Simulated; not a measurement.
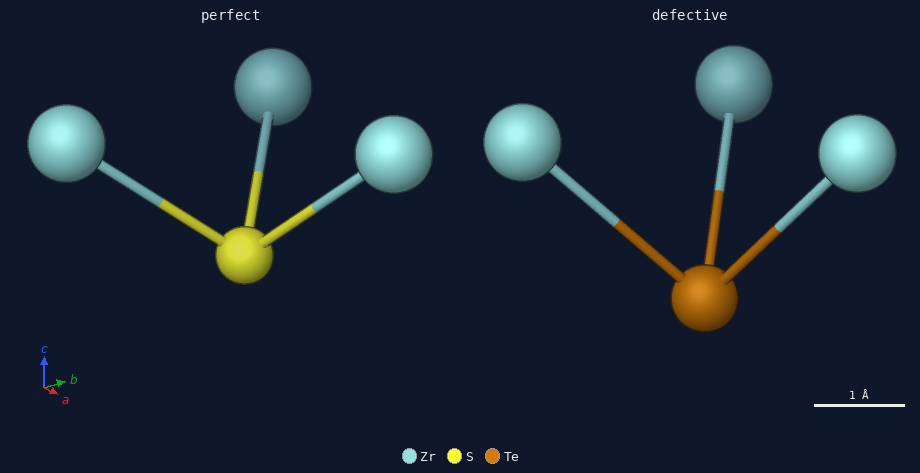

Left: perfect ZrS₂. Right: the same region with one point defect, after relaxing the atoms in a supercell of 48 sites. A ball-and-stick model of the atoms within 3.3 Å of one point, seen slightly off an axis.

Method: DFT PBE, scalar-relativistic, plane waves, PAW. (plane-wave cutoff 420 eV; k-point mesh 2 × 2 × 2; occupations gaussian; smearing width 0.01 eV; mesh shifted by (0.5, 0.5, 0.5); no spin polarisation) The cell is small and the k-mesh coarse, so the numbers are rough. The axes drawn are those of the host's conventional cell.

Q: What kind of defect was made?

A: A sulfur atom is replaced by tellurium.

The charge state of the cell is 0.

Q: How does the lattice respond?

A: In the host the S atom has 3 Zr at 2.57 Å; the Te atom ends with 3 Zr at 2.93 Å. Of the host's atoms, a zirconium atom moves furthest from its site, by 0.05 Å. The Te atom itself moves about 0.49 Å from where it was put, the exact value depending on how a shift of the host is counted. Relaxing the atoms from the host's sites lowers the energy by 1.56 eV. At a tolerance of 0.02 Å the relaxed supercell has space group Cm.

Wall times with 48 atoms in the input, where recorded: PBE single point, 25 s on 4 threads of Intel Xeon Platinum 8375C (Ice Lake); PBE relaxation, 8.1 min on 4 threads of Arm Neoverse V1. This isn't a like-for-like benchmark. The machines were shared, and the program was a development build.
